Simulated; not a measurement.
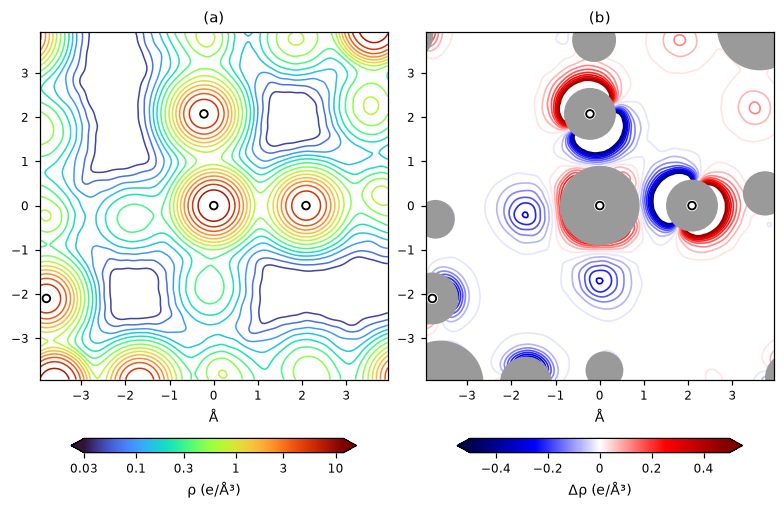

A point defect in TiO2, in a 48-site supercell (relaxed): (a) valence pseudo-density and (b) its difference from the perfect crystal, on a plane through the defect site (centre) and two of its neighbours; periodic copies of the defect may show near the edges. Circles mark nuclei; grey discs cover the cores in (b).

Host space group C2/c; k mesh 2×2×1, Gaussian smearing of 0.05 eV; spin-polarised. The host cell comes from a database of computed structures, not from a measurement. Periodic copies of the defect are only 7.7 Å apart, so its states may overlap. The defect started at one place with small seeded moments; other sites and spin states weren't tried.

These are results of an electronic-structure code, DFT PBE, scalar-relativistic, plane waves, PAW, not measurements.

**Which defect is it: In on a titanium site, interstitial H or interstitial Li?**

In on a titanium site: the site holds an atom whose density differs from that of its host twins. Counted by group (filled d shells left out), the cell holds 1 valence electron fewer than the perfect one, and no moment. The electron count is odd, yet no moment remains: both spins share partly filled bands (by smearing, or filled at some k-points only), which isn't shown to be the ground state.

Timing: 3 timed runs behind this (inputs of 48 atoms) took 11 s to 8.7 min of wall time each, on 4 threads of Arm Neoverse N1. Launch command: `dft run input.yaml --threads 4 --pin off --max-ram 10240MiB --backend cpu --events-out ev --progress --plain --runs-dir out`. The machines were shared with other jobs. The program was a development build.
